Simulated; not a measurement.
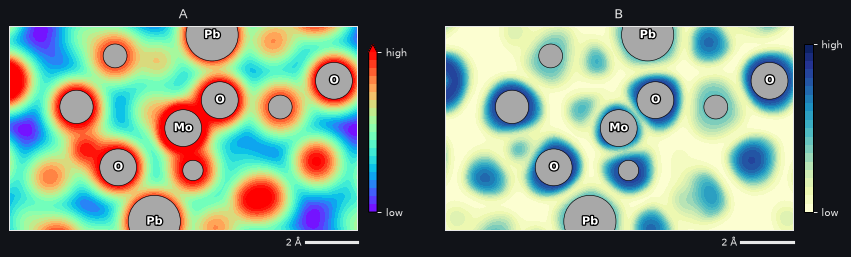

MoPbO$_{4}$: 2 fields on the (111) plane of the conventional cell, with unlabelled colour scales. Grey discs cover the atomic cores.

Space group I4₁/a; changed on purpose from its base cell (volume × 0.88, shape and atoms relaxed); computed pressure about 11 GPa in this cell; computed without spin polarisation.

Method: DFT PBE, scalar-relativistic, plane waves, PAW.

```xyz
24
Lattice="5.3297 0.0000 0.0000 0.0000 5.3297 0.0000 0.0000 0.0000 11.5762" Properties=species:S:1:pos:R:3 pbc="T T T"
Mo    2.6649    0.0000    2.8940
Mo    0.0000    2.6649    8.6821
Mo    0.0000    0.0000    5.7881
Mo    2.6649    2.6649    0.0000
Pb    0.0000    2.6649    2.8940
Pb    2.6649    0.0000    8.6821
Pb    0.0000    0.0000    0.0000
Pb    2.6649    2.6649    5.7881
O     1.2393    1.8549    7.6985
O     3.9041    4.5198    1.9104
O     0.8100    1.2393    4.8045
O     3.4748    3.9041   10.5926
O     1.4256    0.8100    1.9104
O     4.0904    3.4748    7.6985
O     1.8549    1.4256   10.5926
O     4.5198    4.0904    4.8045
O     1.4256    3.4748    0.9836
O     4.0904    0.8100    6.7717
O     1.8549    4.0904    3.8777
O     4.5198    1.4256    9.6658
O     3.9041    1.8549    0.9836
O     1.2393    4.5198    6.7717
O     3.4748    1.2393    3.8777
O     0.8100    3.9041    9.6658
```

**Match the panels to the quantities (electron localisation function and valence pseudo-density).**

Panel A: valence pseudo-density. Panel B: electron localisation function. From the grid: Mo–O (1.78 Å): ρ at the midpoint is about 1.5 e/Å³; the ELF peaks at about 0.75 in the valence shell of O, 0.5 Å from its nucleus, and drops to about 0.35 between the two atoms. Pb–O (2.52 Å): the density is about 0.3 e/Å³ at the midpoint; the ELF is about 0.15 at the midpoint; no localised pair shows between them.

Time and hardware: the PBE fixed-volume relaxation behind this (12 atoms in its input) took 40 s of wall time on 4 threads of Arm Neoverse V1, with a peak memory of 0.79 GiB. Command: `dft run input.yaml --threads 4 --pin off --max-ram 10240MiB --backend cpu --events-out ev --progress --plain --runs-dir out`. The host was shared, so the time is rough. The program was a development build.
